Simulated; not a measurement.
Run report: MoSi₂, band-structure calculation (part 1 of 2)

- system: MoSi₂ (I4/mmm, 3 atoms in the cell)
- method: DFT, PBE, PAW with the program's default frozen-core files, scalar-relativistic, no spin polarisation

The structure derives from an entry of the Crystallography Open Database. It belongs to a series of runs on one base structure; here: PAW files in place of LAPW. Figures and captions count atoms from 1; the log counts them from 0 in places.

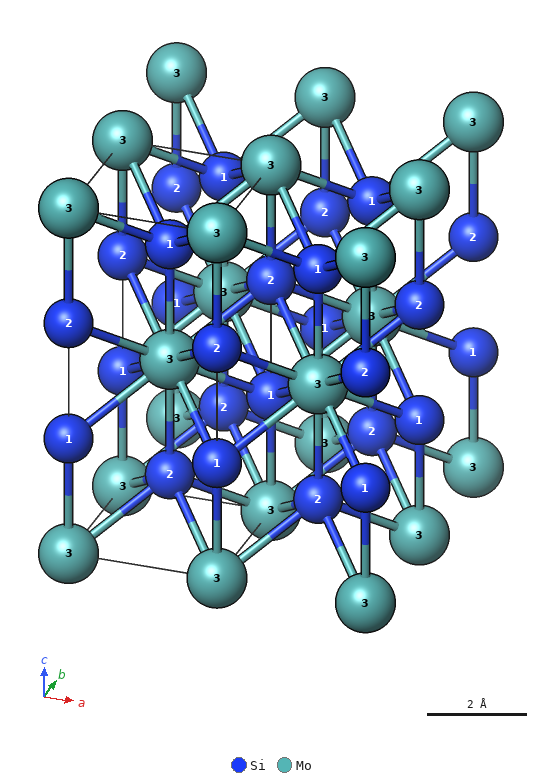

Fig. 1: The structure (ball-and-stick view of the cell 2 times as large as that of the calculation, set on its symmetry axes, repeated 2 × 2 × 1, seen at an oblique angle; atoms are numbered from 1 in the order of the input).

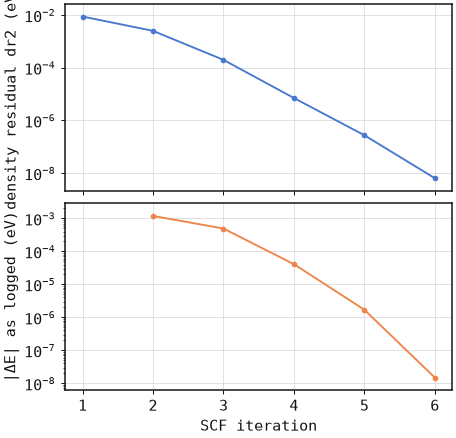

Fig. 2: Convergence of the self-consistent field: density residual dr2 and size of the energy change against the SCF iteration. The residual falls at every step.

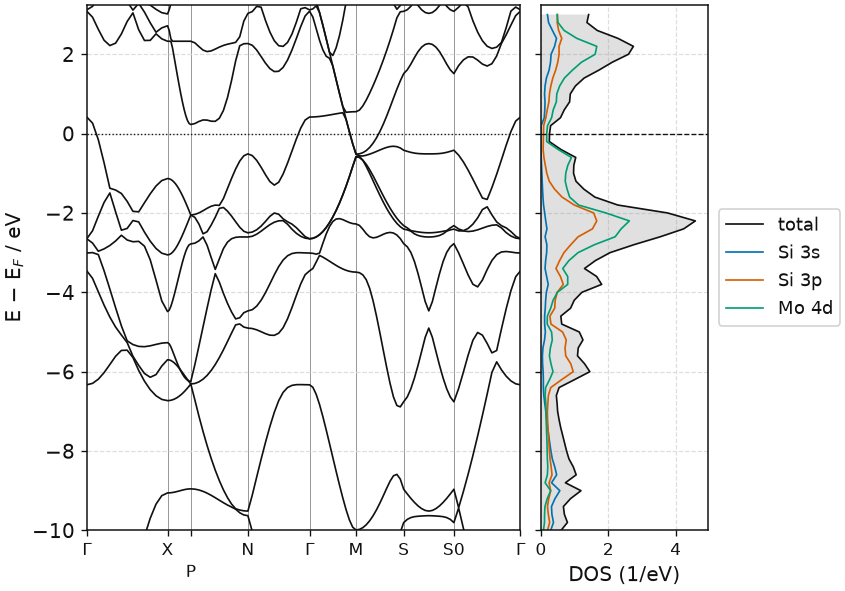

Fig. 3: Band structure along Γ–X–P–N–Γ–M–S–S0–Γ and density of states (projected on Löwdin-orthogonalised atomic shells), with energies from the Fermi level. Bands cross the Fermi level: a metal at this level of theory.

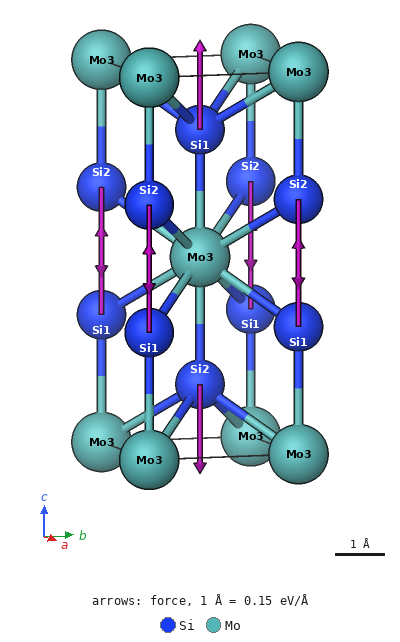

Fig. 4: Forces on the atoms as pink arrows (ball-and-stick view of the cell 2 times as large as that of the calculation, set on its symmetry axes, seen slightly off an axis; atoms are numbered from 1 in the order of the input). The largest act on Si1, Si2 (0.28 eV/Å). The geometry is not a stationary point of this energy.

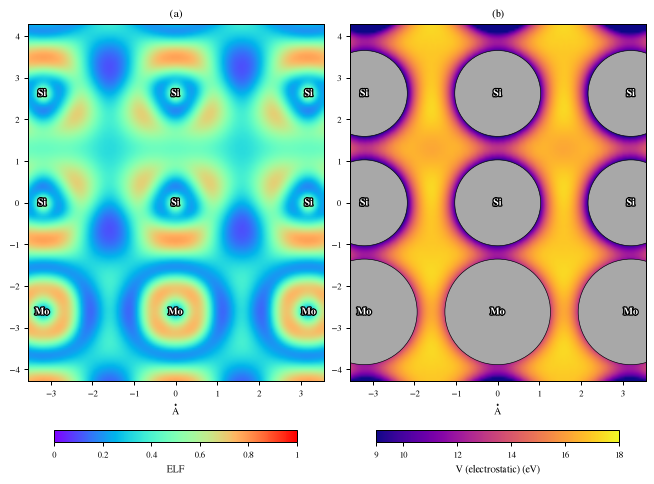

Fig. 5: (a) ELF; (b) electrostatic potential energy of an electron on the (100) plane of the conventional cell. Grey discs, where drawn, cover atomic cores. The plane passes through Si and Mo nuclei. Si–Mo (2.62 Å): the ELF is about 0.40 at the midpoint. The strong features right at Mo lie inside the PAW spheres (semicore, d or f shells) and say nothing about bonding. Outside the cores the potential energy rises away from the atoms and is highest about 1.6 Å from the nearest atoms; outside the discs it spans about 8 eV, and its zero is arbitrary. The plotted fields are those of the smooth pseudo-waves, so they aren't physical inside the PAW spheres.

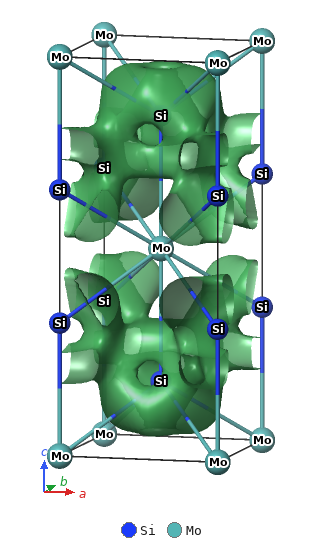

Fig. 6: Isosurface of the ELF at 0.55 (green), seen slightly off an axis. Only the valence region is drawn (cores and ρ < 0.01 e/Å³ removed). Sticks mark near contacts. The outline is the cell set on symmetry axes. The ELF exceeds this value in sheets that run through the cell in two directions, counted in one cell of 6 atoms. Profiles from the grid: Si–Mo (2.62 Å): the ELF is about 0.40 at the midpoint.

The input and output of the run follow.

Input
```yaml
crystal:
  lattice:
    - [-1.6, 1.6, 3.9305]
    - [1.6, -1.6, 3.9305]
    - [1.6, 1.6, -3.9305]
  atoms:
    - { symbol: Si, position: [0.333, 0.333, 0.0] }
    - { symbol: Si, position: [0.667, 0.667, 0.0] }
    - { symbol: Mo, position: [0.0, 0.0, 0.0] }
kpoints:
  mp_grid: { grid: [16, 16, 16] }
  band_path:
    path:
      - [0.0, 0.0, 0.0]
      - [0.0, 0.0, 0.5]
      - [0.25, 0.25, 0.25]
      - [0.0, 0.5, 0.0]
      - [0.0, 0.0, 0.0]
      - [0.5, 0.5, -0.5]
      - [0.2914270847, 0.7085729153, -0.2914270847]
      - [-0.2914270847, 0.2914270847, 0.2914270847]
      - [0.0, 0.0, 0.0]
    npoints: 14
scf:
  occupations: { method: fermi_dirac, width: 0.08 }
hamiltonian:
  xc: pbe
  pseudopotentials: { kind: paw }
output:
  forces: true
  stress: true
  eigenvalues: true
  efg: { contact_densities: true }
  populations: true
  bader: true
  dos: { projected: true, de: 0.2, e_range: [-14, 8] }
  write_density: true
  write_potential: true
  elf: true
  volumetric_format: npy
```

Launch command:
```bash
dft run input.yaml --threads 1 --pin off --max-ram 3072MiB --backend cpu --events-out ev --progress --plain --runs-dir out
```

What the program printed
```
Mo: output.efg is read without spin–orbit coupling, which moves field gradients at and beside such atoms by some per cent and up to a factor of two; PAW files take it under magnetization.noncollinear and magnetization.spin_orbit
Engine: dft, x86_64-unknown-linux-gnu
Pseudopotentials: kind: paw
Pseudopotential: Si, paw, valence charge 4, recommended cutoff 420 eV (normal), Si.paw
Pseudopotential: Mo, paw, valence charge 14, recommended cutoff 420 eV (normal), Mo.paw
Functional definition: PBE
  parameter kappa = 0.804
  parameter beta = 0.06672455060314922
  exchange = pbe_x(kappa = kappa, mu = beta*pi^2/3)
  correlation = pbe_c(beta = beta)
Crystal: 3 atoms, lattice volume = 40.248 Å³
Basis set: ecut = 420 eV, 769 PW (Γ), exchange–correlation on 64×64×64 points (8 copies of the dense FFT grid, shifted against one another)
Bands: 15, of which v1, the nominal top of the filled ones, is band 11 counted from 1 (10 counted from 0)
Symmetry: 16 space group operations
Space group: I4/mmm (ITA 139), of the structure as read, at distance tolerance 3.4e-5 Å
k-points: 349 of 4096
Non-local potential: Si, projectors of the file, l = 0: 2, l = 1: 2, l = 2: 2
Non-local potential: Mo, projectors of the file, l = 0: 3, l = 1: 2, l = 2: 2, l = 3: 1
PAW form: soft (Blöchl's): semilocal exchange-correlation on the pseudo side does not see the compensation charge
PAW one-centre angular grid: Si, 110 points (default); XC on 64 Gauss nodes
PAW one-centre angular grid: Mo, 590 points (default); XC on 64 Gauss nodes
Initial density: superposition of atomic densities (neutral atoms: chi_scale 0, normalization atom), corrected by the library's trained network
Initial wavefunctions: pseudopotential atomic-orbital guess
Functional: x = pbe(κ = 0.804, μ = 0.2195149727645171), c = pbe(β = 0.06672455060314922)
SCF iter   1: F=—  HF=-6229.121404 eV  |F-HF|=—  |Δ(HF+E_count)|=         —  Δρ=4.82e-3  dr2=8.78e-3  ethr=1.77e-3  ⟨swp⟩=5.1  Hψ=29777  notcnv=0
preconditioner: auto → Kerker (q_TF=auto, 2.467 Å⁻¹)  [metal: Δε(μ)=0.005 eV  Ē_g=7.721 eV  σ=0.080 eV  W_gap=0.02  n_scr=10 (ndim 8)  ℏωp=21.9 eV  f_vac=0.000  D(μ)=0.28/eV (n_scr^D=0)]
SCF iter   2: F=—  HF=-6229.120214 eV  |F-HF|=—  |Δ(HF+E_count)|=   1.19e-3  Δρ=2.56e-3  dr2=2.51e-3  ethr=3.99e-5  ⟨swp⟩=1.1  Hψ=8071  notcnv=0
SCF iter   3: F=—  HF=-6229.119721 eV  |F-HF|=—  |Δ(HF+E_count)|=   4.93e-4  Δρ=5.06e-4  dr2=1.99e-4  ethr=1.14e-5  ⟨swp⟩=2.6  Hψ=8799  notcnv=0
SCF iter   4: F=—  HF=-6229.119680 eV  |F-HF|=—  |Δ(HF+E_count)|=   4.10e-5  Δρ=1.50e-4  dr2=7.08e-6  ethr=9.06e-7  ⟨swp⟩=2.3  Hψ=6919  notcnv=0
SCF iter   5: F=—  HF=-6229.119682 eV  |F-HF|=—  |Δ(HF+E_count)|=   1.70e-6  Δρ=2.62e-5  dr2=2.73e-7  ethr=3.22e-8  ⟨swp⟩=2.1  Hψ=7430  notcnv=0
SCF iter   6: F=-6229.119682 eV  HF=-6229.119682 eV  |F-HF|=2.11e-9  |Δ(HF+E_count)|=   1.49e-8  Δρ=4.45e-6  dr2=6.39e-9  ethr=4.55e-10  ⟨swp⟩=8.4  Hψ=33722  notcnv=0
SCF 1 converged in 6 iterations: F = -6229.119682 eV  dr2 = 6.39e-9
  greatest PAW one-centre occupation: 0.998 electrons in one spin orbital (limit 2), on the Mo atom at site 2 (counted from 0), in its partial waves of l = 0
NSCF: frozen V_eff on 113 k-points
SCF converged after 6 iterations
Free energy (F): -6229.119682 eV
Harris-Foulkes:  -6229.119682 eV  (|F-HF|=2.11e-9)
Internal energy: -6229.113525 eV  (E = F + TS)
E sigma→0 (E₀):  -6229.116604 eV
Entropy (-TS):   -0.006157 eV (-2.052 meV/atom)
Fermi energy:    15.976857 eV
--- Per-component energies (eV) ---
  E_band       = -46.626402
  E_kinetic    = 531.232950
  E_local      = -1147.704114  (includes V_loc(G=0)·N_el)
  E_nonlocal   = 192.665799
  E_hartree    = 427.479282
  E_xc         = -298.470865
  E_vxc        = -328.820924  (∫ρ·V_xc dr)
  E_paw        = -4226.794501  (= ΣΔE_a)
  E_vpaw       = -148.956545  (= ΣTr[D̂ρ^β])
  E_aug_tail   = 0.000041  (compensation charges beyond the density's cutoff)
  E_ewald      = -1707.522119
  E_smearing   = -0.006157  (= −TS)
  E_closure    = 0.000000  (closes the sum)
  Σ components = -6229.119682   (vs F -6229.119682, Δ=0.00e0)
--- Forces (eV/Å), atoms counted from 1 ---
  atom   1  Si     0.00000000     0.00000000     0.27959582
  atom   2  Si    -0.00000000     0.00000000    -0.27959582
  atom   3  Mo     0.00000000     0.00000000     0.00000000
  max |Σ_I F_I| component: 2.78e-17 eV/Å
--- Stress (GPa, compression-positive) ---
        2.634726       0.000000       0.000000
        0.000000       2.634726       0.000000
        0.000000       0.000000       1.476486
  P = ⅓ Tr σ = 2.2486 GPa (22.486 kbar)
--- PAW observables at the nuclei: V_zz in 10²¹ V/m², potentials from the cell's mean, atoms counted from 1 ---
  atom   1  Si V_zz =    -1.166198   η = 0.0000   by run symmetry: allowed
            electrostatic potential = -1368.159773 V   contact ρ = 12810.606032 e/Å³
  atom   2  Si V_zz =    -1.166198   η = 0.0000   by run symmetry: allowed
            electrostatic potential = -1368.159773 V   contact ρ = 12810.606032 e/Å³
  atom   3  Mo V_zz =    -5.829356   η = 0.0000   by run symmetry: allowed
            electrostatic potential = -6357.910919 V   contact ρ = 595248.357912 e/Å³
--- Band table (eV; the first three rows and the last of 349) ---
  k-point 0: bands = ["-44.7515", "-18.9141", "-18.8128", "-18.8128", "2.5254", "9.6462", "12.5178", "12.9670", "13.3267", "13.3267", "16.3951", "19.0619", "19.0964", "19.6213", "19.6213"]
```

The run behind this (3 atoms in its input) took 53 s of wall time on one thread of Intel Xeon Platinum 8375C (Ice Lake), with a peak memory of 0.57 GiB. The host was shared with other jobs. The program was a development build.
